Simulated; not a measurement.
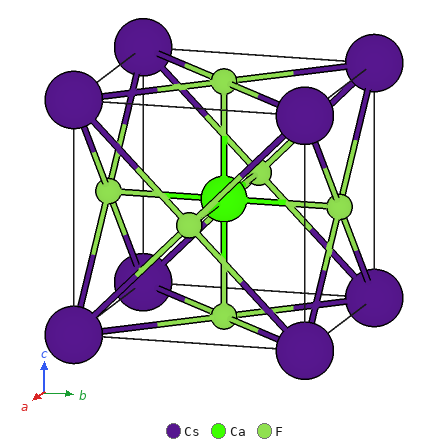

System: CsCaF₃, space group Pm-3m (No. 221). The picture shows the cell.

The given structure:
```
CELL_PARAMETERS angstrom
4.52053 0.00000 0.00000
0.00000 4.52053 0.00000
0.00000 0.00000 4.52053
ATOMIC_POSITIONS crystal
Cs 0.00000 0.00000 0.00000
Ca 0.50000 0.50000 0.50000
F 0.00000 0.50000 0.50000
F 0.50000 0.00000 0.50000
F 0.50000 0.50000 0.00000
```

How it was computed, with an electronic-structure code: all atoms of one element of a crystal moved along a line, all else fixed, by plane-wave density functional theory with PAW datasets, free energies less that of the undisturbed cell; scalar-relativistic. Level: LDA, no spin polarisation.

- wave cutoff: 420 eV
- k mesh: 6×6×6
- occupations: Gaussian
- smearing width: 0.05 eV
- k shift: (0, 0, 0) (mesh steps)
- start: as given
- moved element: Cs
- direction: (−0.5774, −0.5774, −0.5774) (Cartesian unit vector)

The points at displacement −0.075, −0.025, 0.05 and 0.1 follow from computed ones by symmetry.

Predict the energy change against displacement. The displacement takes the values −0.1000, −0.0750, −0.0500, −0.0250, 0.0000, 0.0125, 0.0250, 0.0375, 0.0500, 0.0625, 0.0750, 0.0875, 0.1000 Å.

The energy change is 0.0062 eV/cell at displacement −0.1000 Å and 0.0062 eV/cell at 0.1000 Å; the lowest computed point is at displacement 0.0000 Å (0.0000 eV/cell). The harmonic force constant k (E = k x²/2 near the start) is 1.23 eV/Å².

| displacement (Å) | energy change (eV/cell) |
| --- | --- |
| −0.1000 | 0.0062 |
| −0.0750 | 0.0035 |
| −0.0500 | 0.0015 |
| −0.0250 | 0.0004 |
| 0.0000 | 0.0000 |
| 0.0125 | 0.0001 |
| 0.0250 | 0.0004 |
| 0.0375 | 0.0009 |
| 0.0500 | 0.0015 |
| 0.0625 | 0.0024 |
| 0.0750 | 0.0035 |
| 0.0875 | 0.0047 |
| 0.1000 | 0.0062 |

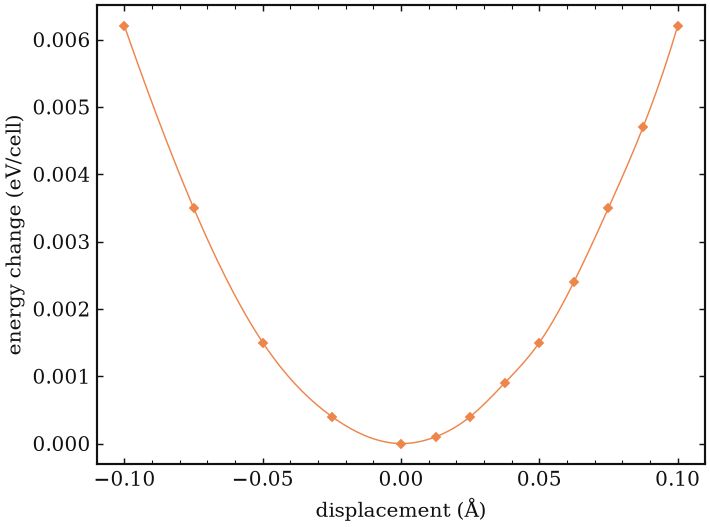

Limits of the calculation: reference crystal is not relaxed.

Time and hardware: 9 of the runs behind this (LDA single point; inputs of 5 atoms) took 2.3 to 5.3 s of wall time each (median 5 s), on one thread (processor not recorded). The program was a development build.
